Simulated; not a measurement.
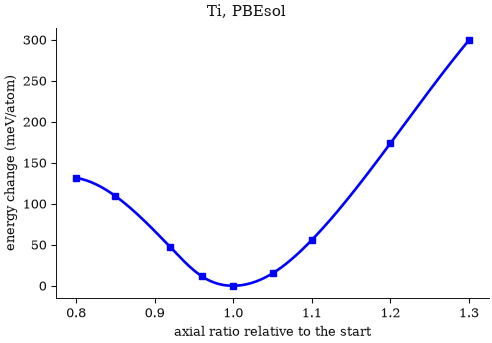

Plotted: energy change against relative axial ratio for Ti, space group P6/mmm (No. 191).

Starting cell:
```yaml
crystal:
  lattice:
    - [4.51529, 0.00000, 0.00000]
    - [-2.25765, 3.91036, 0.00000]
    - [0.00000, 0.00000, 2.79879]
  atoms:
    - { symbol: Ti, position: [0.00000, 0.00000, 0.00000] }
    - { symbol: Ti, position: [0.33333, 0.66667, 0.50000] }
    - { symbol: Ti, position: [0.66667, 0.33333, 0.50000] }
```

How it was computed, with an electronic-structure code: deformation of a crystal at fixed volume, lengths along the axis scaled against those across it, fractional coordinates fixed, by plane-wave density functional theory with PAW datasets, free energies less that of the undisturbed cell, pressure positive in compression; scalar-relativistic. Level: PBEsol, no spin polarisation.

```
       setting                              value
   wave cutoff                             420 eV
        k mesh                           12×12×18
   occupations                           Gaussian
smearing width                            0.15 eV
       k shift             (0, 0, 0) (mesh steps)
         start                            relaxed
          path                              axial
axis direction  (0, 0, 1) (Cartesian unit vector)
```

From this curve and the settings, what does the calculation give for the pressure at the same points?

The pressure goes from 0.656 GPa at relative axial ratio 0.80 to 0.642 GPa at 1.30, not monotonically, with a low of −0.143 GPa at 1.05, and changes sign near 1.00 and 1.12.

```
axial ratio relative to the start  pressure (GPa)
                             0.80           0.656
                             0.85           0.614
                             0.92           0.654
                             0.96           0.255
                             1.00          -0.017
                             1.05          -0.143
                             1.10          -0.058
                             1.20           0.232
                             1.30           0.642
```

Keep in mind: the atomic fractions, and in a volume scan the shape, are frozen while scaling, which makes layered, chain and framework solids too stiff.

Time and hardware: 9 of the runs behind this (PBEsol single point; inputs of 3 atoms) needed 6 to 10 s of wall time each (median 7.3 s), on one thread of Intel Xeon Platinum 8488C (Sapphire Rapids). Launch command: `dft run input.yaml --threads 1 --pin off --max-ram 2560MiB --backend cpu --events-out ev --progress --plain --runs-dir out`. The hosts were shared, so the times are rough. The program was a development build.
